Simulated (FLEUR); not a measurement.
## Energy of AgI along an even scaling of the cell

System: AgI (F-43m, 2 atoms in the cell).
Method: Kohn-Sham DFT of a periodic cell, PBE, all-electron, no spin polarisation (FLEUR MaX-R8.1 (later development tree)).

The 7 runs differ only in the geometry, by an even scaling of the cell at fixed fractional positions. The structure derives from an entry of the Crystallography Open Database.

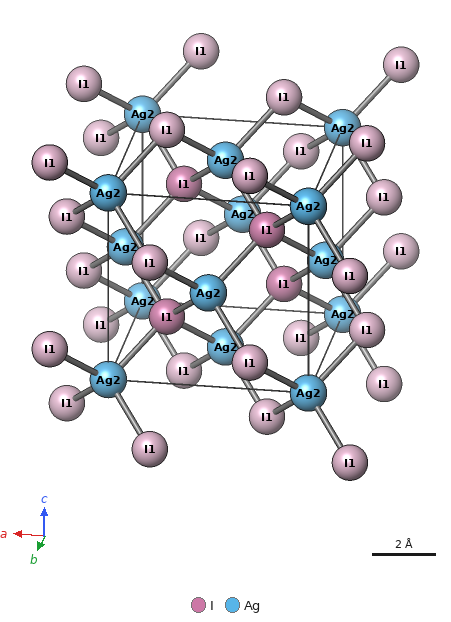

Figure 1. The structure of run 4 (ball-and-stick view of the cell 4 times as large as that of the calculation, set on its symmetry axes, seen at an oblique angle; neighbours outside the cell are drawn fainter; atoms are numbered from 1 in the order of the input).

### Input of run 4
```
<?xml version="1.0" encoding="UTF-8" standalone="no"?>
<fleurInput fleurInputVersion="0.39">
   <comment>
      AgI                                                                                                 
   </comment>
   <calculationSetup>
      <cutoffs Kmax="4.36" Gmax="13.5" GmaxXC="13.5" numbands="0"/>
      <scfLoop itmax="60" minDistance="0.00001" maxIterBroyd="15" imix="Anderson" alpha="0.05" precondParam="0.0" spinf="2.0" sdNocoIR="T"/>
      <coreElectrons ctail="T" frcor="F" kcrel="0" coretail_lmax="0"/>
      <xcFunctional name="pbe" relativisticCorrections="F"/>
      <magnetism jspins="1"/>
      <soc l_soc="F" theta="0.0" phi="0.0" spav="F"/>
      <expertModes spex="0" secvar="F"/>
      <geometryOptimization l_f="T" forcealpha="1.0" forcemix="BFGS" epsdisp="0.0005" epsforce="0.0002"/>
      <ldaU l_linMix="F" mixParam="0.05" spinf="1.0"/>
   </calculationSetup>
   <cell>
      <bzIntegration valenceElectrons="42.0" mode="hist" fermiSmearingEnergy="0.00183747">
         <kPointListSelection listName="default-1"/>
         <!-- k-points included here -->
         <xi:include xmlns:xi="http://www.w3.org/2001/XInclude" href="kpts.xml"> </xi:include>
      </bzIntegration>
      <!-- symmetry operations included here -->
      <xi:include xmlns:xi="http://www.w3.org/2001/XInclude" href="sym.xml"> </xi:include>
      <bulkLattice scale="1.0">
         <bravaisMatrix>
            <row-1>    0.0000000000000000     6.1160986022678996     6.1160986022678996</row-1>
            <row-2>    6.1160986022678996     0.0000000000000000     6.1160986022678996</row-2>
            <row-3>    6.1160986022678996     6.1160986022678996     0.0000000000000000</row-3>
         </bravaisMatrix>
      </bulkLattice>
   </cell>
   <atomSpecies>
      <species name="Iodine (I)" element="I" atomicNumber="53">
         <mtSphere radius="2.25" gridPoints="767" logIncrement="0.017"/>
         <atomicCutoffs lmax="9" lnonsphr="7"/>
         <electronConfig flipSpins="F">
            <coreConfig>(1s1/2) (2s1/2) (2p1/2) (2p3/2) (3s1/2) (3p1/2) (3p3/2) (4s1/2) (3d3/2) (3d5/2)</coreConfig>
            <valenceConfig>(4p1/2) (4p3/2) (5s1/2) (4d3/2) (4d5/2) (5p1/2) (5p3/2)</valenceConfig>
            <stateOccupation state="(5p1/2)" spinUp="0.833333" spinDown="0.833333"/>
            <stateOccupation state="(5p3/2)" spinUp="1.666667" spinDown="1.666667"/>
         </electronConfig>
         <energyParameters s="5" p="5" d="5" f="4"/>
         <lo type="SCLO" l="1" n="4" eDeriv="0"/>
         <lo type="SCLO" l="1" n="4" eDeriv="1"/>
         <lo type="SCLO" l="2" n="4" eDeriv="0"/>
         <lo type="SCLO" l="2" n="4" eDeriv="1"/>
         <lo type="SCLO" l="0" n="5" eDeriv="2"/>
         <lo type="SCLO" l="3" n="4" eDeriv="2"/>
      </species>
      <species name="Silver (Ag)" element="Ag" atomicNumber="47">
         <mtSphere radius="2.5" gridPoints="853" logIncrement="0.015"/>
         <atomicCutoffs lmax="10" lnonsphr="8"/>
         <electronConfig flipSpins="F">
            <coreConfig>(1s1/2) (2s1/2) (2p1/2) (2p3/2) (3s1/2) (3p1/2) (3p3/2) (3d3/2) (3d5/2)</coreConfig>
            <valenceConfig>(4s1/2) (4p1/2) (4p3/2) (5s1/2) (4d3/2) (4d5/2)</valenceConfig>
            <stateOccupation state="(5s1/2)" spinUp="0.500000" spinDown="0.500000"/>
         </electronConfig>
         <energyParameters s="5" p="5" d="4" f="4"/>
         <lo type="SCLO" l="0" n="4" eDeriv="0"/>
         <lo type="SCLO" l="1" n="4" eDeriv="0"/>
         <lo type="SCLO" l="1" n="4" eDeriv="1"/>
         <lo type="SCLO" l="2" n="4" eDeriv="2"/>
         <lo type="SCLO" l="3" n="4" eDeriv="2"/>
      </species>
   </atomSpecies>
   <atomGroups>
      <atomGroup species="Iodine (I)">
         <relPos label="                   1">-1.000/4.000 -1.000/4.000 -1.000/4.000</relPos>
         <force calculate="T" relaxXYZ="TTT"/>
      </atomGroup>
      <atomGroup species="Silver (Ag)">
         <relPos label="                   2">.0000000000 .0000000000 .0000000000</relPos>
         <force calculate="T" relaxXYZ="TTT"/>
      </atomGroup>
   </atomGroups>
   <output dos="F" band="F" slice="F">
      <checks vchk="F" cdinf="F"/>
      <bandDOS minEnergy="-.5*Htr" maxEnergy="0.5*Htr" sigma="0.015" storeEVData="T"/>
      <vacuumDOS vacdos="F" integ="F" star="F" nstars="0" locx1="0.0" locy1="0.0" locx2="0.0" locy2="0.0" nstm="0" tworkf="0.0"/>
      <unfoldingBand unfoldBand="F" supercellX="1" supercellY="1" supercellZ="1"/>
      <plotting iplot="0" polar="F">
         <plot TwoD="T" vec1="  1.0  0.0  0.0" vec2="  0.0  1.0  0.0" vec3="  0.0  0.0  1.0" zero="  0.0  0.0  0.0" file="plot"/>
      </plotting>
      <chargeDensitySlicing numkpt="0" minEigenval="0.0" maxEigenval="0.0" nnne="0" pallst="F"/>
      <specialOutput eonly="F"/>
      <moessbauerParams electricFieldGradient="T" isomerShift="T" coreHyperfine="T" valenceHyperfine="T"/>
      <magneticCircularDichroism mcd="F" energyLo="-10.0" energyUp="0.0"/>
   </output>
  <!-- We include the file relax.xml here to enable relaxations (see documentation) -->
  <xi:include xmlns:xi="http://www.w3.org/2001/XInclude" href="relax.xml"> <xi:fallback/> </xi:include>
</fleurInput>
```

Command:
```bash
inpgen -f crystal.txt -profile fastHighL; fleur_MPI
```

Run 3 has the same physical settings and fractional positions; its lattice vectors (Å) are:
```
   0.000000    3.214778    3.214778
   3.214778    0.000000    3.214778
   3.214778    3.214778    0.000000
```

### Results, with one run withheld

```tsv
run	volume per atom (Å³)	free energy per atom, from the lowest run given (meV)	gap on the mesh (eV)
1	31.868	60.50	1.34
2	32.546	41.70	1.34
3	33.224	?	?
4	33.902	15.86	1.34
5	34.580	7.81	1.34
6	35.258	2.67	1.34
7	35.936	0.00	1.34
```

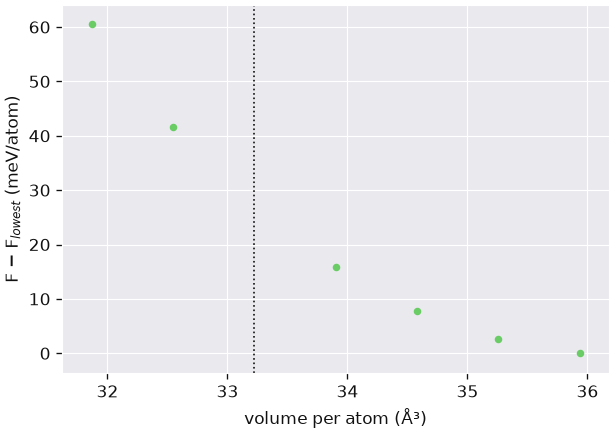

Figure 2. Free energy per atom of the runs given; the dotted line marks run 3.

What should run 3 give?

A cubic polynomial in V^(−2/3) (the Birch–Murnaghan form), fitted to the 6 runs given, misses them by at most 0.04 meV per atom. With x = V^(−2/3) − 0.09535 Å⁻², it reads F = 14.968 + 7266 x + 8.7814e+05 x² + 6.2974e+06 x³ (meV per atom). At run 3 it gives 26.98 meV per atom, and the run itself gives 26.96. The fit has no minimum inside this range.

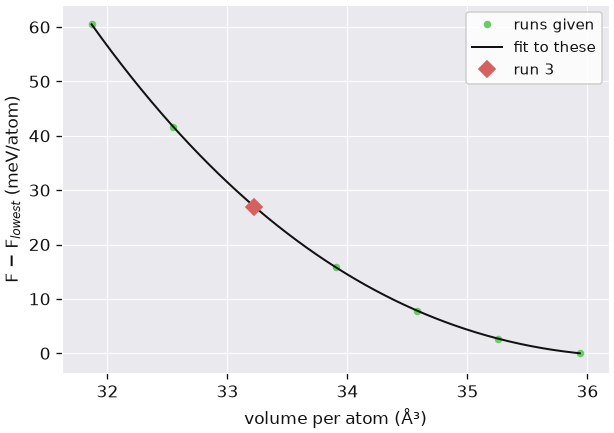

Figure 3. The fit and the withheld run.

### Output (run 3)
```
Welcome to FLEUR        (www.flapw.de)
      MaX-Release 8.1          (www.max-centre.eu)

 ========== k-point set info ==========
 Selected k-point list: default-1
 k-point list type: mesh
 7 x 7 x 7
 Number of k points: 20

 ------------Calculation Setup---------------------------
 Number of MPI-tasks      :            1
 Number of PE/node        :            1
 Number of OMP-threads    :            1
 Most efficient MPI parallelization for:
           1           2           4           5          10          20
 Additional eigenvalue parallelization possible
 Number of basis functions:          721
 Approximate size of matrices (H+S) per k-point:         0.015 GB
 --------------------------------------------------------

 Iteration:     1   Distance:       5.04491361 me/bohr^3

 Iteration:     2   Distance:       4.58203246 me/bohr^3

 Iteration:     3   Distance:       2.78685065 me/bohr^3

 Iteration:     4   Distance:       0.98200129 me/bohr^3

 Iteration:     5   Distance:       0.49691153 me/bohr^3

 Iteration:     6   Distance:       0.07205486 me/bohr^3

 Iteration:     7   Distance:       0.06138282 me/bohr^3

 Iteration:     8   Distance:       0.02601269 me/bohr^3

 Iteration:     9   Distance:       0.00328023 me/bohr^3

 Iteration:    10   Distance:       0.00286188 me/bohr^3

 Iteration:    11   Distance:       0.00030707 me/bohr^3

 Iteration:    12   Distance:       0.00010547 me/bohr^3

 Iteration:    13   Distance:       0.00004911 me/bohr^3

 Iteration:    14   Distance:       0.00001085 me/bohr^3

 Iteration:    15   Distance:       0.00001081 me/bohr^3

 Iteration:    16   Distance:       0.00000924 me/bohr^3

 ********************************************************************
 Run finished successfully
 Stop message:
   all done
 ********************************************************************
```

Wall times with 2 atoms in the input: PBE equation of state (6 runs), 2.6 to 4.1 min each; PBE single point, 4.2 min. They ran on one thread of AMD EPYC 7571. This isn't a like-for-like benchmark. The hosts were shared with other jobs, which can slow a run.
